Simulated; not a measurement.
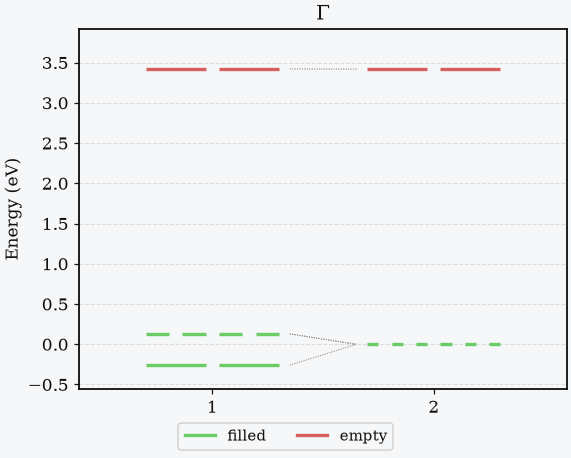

Levels at Γ, each bar one state with spin counted. Zero is the valence top without spin-orbit coupling, and the two sets are aligned on the mean of the six top valence states at Γ.

System: antifluorite-type Li2Se, space group Fm-3m, 3 atoms in the primitive cell, relaxed with r2SCAN; cubic a = 5.987 Å. Run without spin-orbit coupling: PBE, built-in PAW set, 8×8×8 k mesh, 420 eV cutoff, Fermi-Dirac smearing of 0.02 eV. Run with it: PBE, built-in PAW set, 8×8×8 k mesh, 420 eV cutoff, fixed occupations. Neither carries moments.

Which column includes spin-orbit coupling?

Column 1: it splits levels that are degenerate in column 2.

How does spin-orbit coupling split the valence top at Γ?

The threefold valence top at Γ (six states with spin) splits into a fourfold level on top and a twofold one 0.39 eV below it, the split-off level.

What happens to the direct gaps?

The vertical gap goes from 3.42 to 3.29 eV at Γ. A third of the splitting is 0.13 eV, which accounts for the change at Γ: the fourfold level rises by about that much.

And the smallest gap over all k points computed?

It narrows from 2.97 eV (valence top at Γ, conduction bottom at X) to 2.85 eV.

LDA, GGA and most meta-GGA functionals understate gaps. The cell comes from a database of computed structures, and whether it is the stable form of this composition wasn't checked.

Of two timed runs behind this (inputs of 3 atoms), the shorter took 1.8 s of wall time and the longer 20 s, on 2 threads of AMD EPYC 7R13 (Zen 3), plus one NVIDIA H100 GPU for one of the runs. Among them: PBE band structure, 1.8 s on 2 threads. The hosts were shared with other jobs. The program was a development build.
